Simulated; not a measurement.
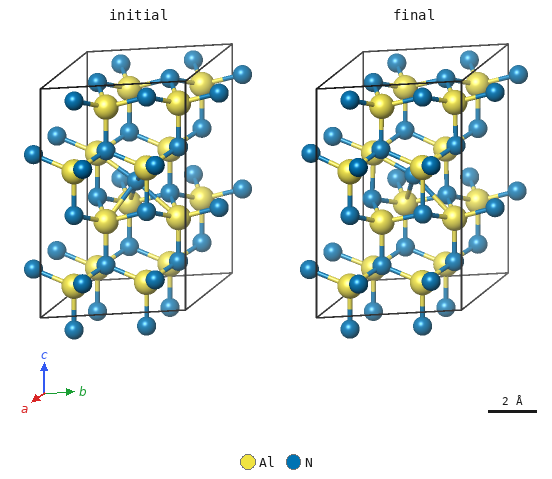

The structure of a defect cell of composition Al₁₆N₁₇ before (left) and after (right) a relaxation, at one scale.

A ball-and-stick model of the cell of the calculation (origin shifted), seen slightly off an axis.

Case: N interstitial, charge +0, atoms relaxed.

Level of theory: DFT PBE, scalar-relativistic, plane waves, PAW.

Input
```yaml
crystal:
  lattice:
    - [6.2604168406, 0.0, 0.0]
    - [-3.1302084203, -5.4216800222, 0.0]
    - [0.0, 0.0, -10.0360866433]
  atoms:
    - { symbol: Al, position: [0.1666666667, 0.3333333333, 0.2503828871] }
    - { symbol: Al, position: [0.1666666667, 0.3333333333, 0.7503828871] }
    - { symbol: Al, position: [0.6666666667, 0.3333333333, 0.2503828871] }
    - { symbol: Al, position: [0.6666666667, 0.3333333333, 0.7503828871] }
    - { symbol: Al, position: [0.1666666667, 0.8333333333, 0.2503828871] }
    - { symbol: Al, position: [0.1666666667, 0.8333333333, 0.7503828871] }
    - { symbol: Al, position: [0.6666666667, 0.8333333333, 0.2503828871] }
    - { symbol: Al, position: [0.6666666667, 0.8333333333, 0.7503828871] }
    - { symbol: Al, position: [0.8333333333, 0.1666666667, 0.0003828871] }
    - { symbol: Al, position: [0.8333333333, 0.1666666667, 0.5003828871] }
    - { symbol: Al, position: [0.3333333333, 0.1666666667, 0.0003828871] }
    - { symbol: Al, position: [0.3333333333, 0.1666666667, 0.5003828871] }
    - { symbol: Al, position: [0.8333333333, 0.6666666667, 0.0003828871] }
    - { symbol: Al, position: [0.8333333333, 0.6666666667, 0.5003828871] }
    - { symbol: Al, position: [0.3333333333, 0.6666666667, 0.0003828871] }
    - { symbol: Al, position: [0.3333333333, 0.6666666667, 0.5003828871] }
    - { symbol: "N", position: [0.1666666667, 0.3333333333, 0.0596171129] }
    - { symbol: "N", position: [0.1666666667, 0.3333333333, 0.5596171129] }
    - { symbol: "N", position: [0.6666666667, 0.3333333333, 0.0596171129] }
    - { symbol: "N", position: [0.6666666667, 0.3333333333, 0.5596171129] }
    - { symbol: "N", position: [0.1666666667, 0.8333333333, 0.0596171129] }
    - { symbol: "N", position: [0.1666666667, 0.8333333333, 0.5596171129] }
    - { symbol: "N", position: [0.6666666667, 0.8333333333, 0.0596171129] }
    - { symbol: "N", position: [0.6666666667, 0.8333333333, 0.5596171129] }
    - { symbol: "N", position: [0.8333333333, 0.1666666667, 0.3096171129] }
    - { symbol: "N", position: [0.8333333333, 0.1666666667, 0.8096171129] }
    - { symbol: "N", position: [0.3333333333, 0.1666666667, 0.3096171129] }
    - { symbol: "N", position: [0.3333333333, 0.1666666667, 0.8096171129] }
    - { symbol: "N", position: [0.8333333333, 0.6666666667, 0.3096171129] }
    - { symbol: "N", position: [0.8333333333, 0.6666666667, 0.8096171129] }
    - { symbol: "N", position: [0.3333333333, 0.6666666667, 0.3096171129] }
    - { symbol: "N", position: [0.3333333333, 0.6666666667, 0.8096171129] }
    - { symbol: "N", position: [-0.0031507747, -0.0125497326, 0.8949170881], spin: 1.0 }
basis:
  ecutwfc: 420
  xc_grid: 2
kpoints:
  mp_grid: { grid: [2, 2, 2], shift: [0.0, 0.0, 0.0] }
hamiltonian:
  xc: pbe
scf:
  occupations: { method: gaussian, width: 0.02 }
output:
  forces: true
  stress: false
  eigenvalues: true
  populations: true
  write_density: true
  write_potential: true
  elf: true
  volumetric_format: npy
magnetization:
  spin_polarized: true
relax:
  adjacent_minimum: "off"
  f_tol: 0.02
  max_steps: 60
```

Command:
```bash
dft run input.yaml --threads 4 --pin off --max-ram 8192MiB --backend cpu --events-out ev --progress --plain --runs-dir out
```

Summarise the run.

Answer. The largest move is that of N33, 0.27 Å along [0 1 2]. By element the largest moves are N 0.27 Å, Al 0.10 Å. The cell doesn't change. Some distances before and after: Al6–N33 2.278 → 2.510 Å, Al8–N33 2.305 → 2.511 Å, Al9–N33 2.139 → 1.973 Å, Al2–N33 2.371 → 2.511 Å. Among the angles between lasting bonds that change: Al9–N33–Al11 94.9° → 104.4°, N30–Al13–N33 58.7° → 67.8°, N26–Al9–N33 60.3° → 67.8°. After 5 geometry steps the energy has fallen by 0.976 eV per cell of the calculation. The largest force component goes from 2.7 to 0.0046 eV/Å.

Limits of the set-up: the periodic images lie only 6.3 Å apart, so the values are limited by the cell's size.

A run of the PBE relaxation behind this (33 atoms in its input) took 22 s (wall time) on 4 threads of AMD EPYC 9R45 (Zen 5), with a peak memory of 1.4 GiB. The host was shared, and the program was a development build.
